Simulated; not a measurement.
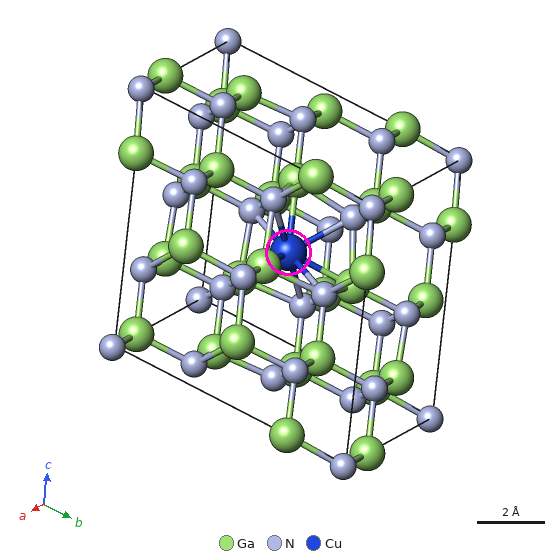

Ball-and-stick representation of a periodic structure, projected slightly off an axis. Lines trace the edges of the supercell. The host is GaN, in a cell of 32 sites, and the cell carries a charge of +1. A ring marks the defect's site.

**Identify the point defect.**

An interstitial copper atom. It is bonded to six N and four Ga (about 2.3 Å to N, 2.2 Å to Ga).

Computational set-up: unnamed code, DFT PBE, scalar-relativistic, plane waves, PAW, plane-wave cutoff 420 eV, a 2×2×2 grid in reciprocal space, Gaussian smearing of 0.01 eV, collinear spins.

**Does the calculation give a net moment?**

No net moment.

The atoms were relaxed in the host's cell with the program, DFT PBE, scalar-relativistic, plane waves, PAW.

Time and hardware: the PBE relaxation behind this (33 atoms in its input) took 43 s of wall time on 4 threads of Intel Xeon 6975P-C (Granite Rapids), with a peak memory of 1.8 GiB. The machine was shared, so the time is rough. The program was a development build.
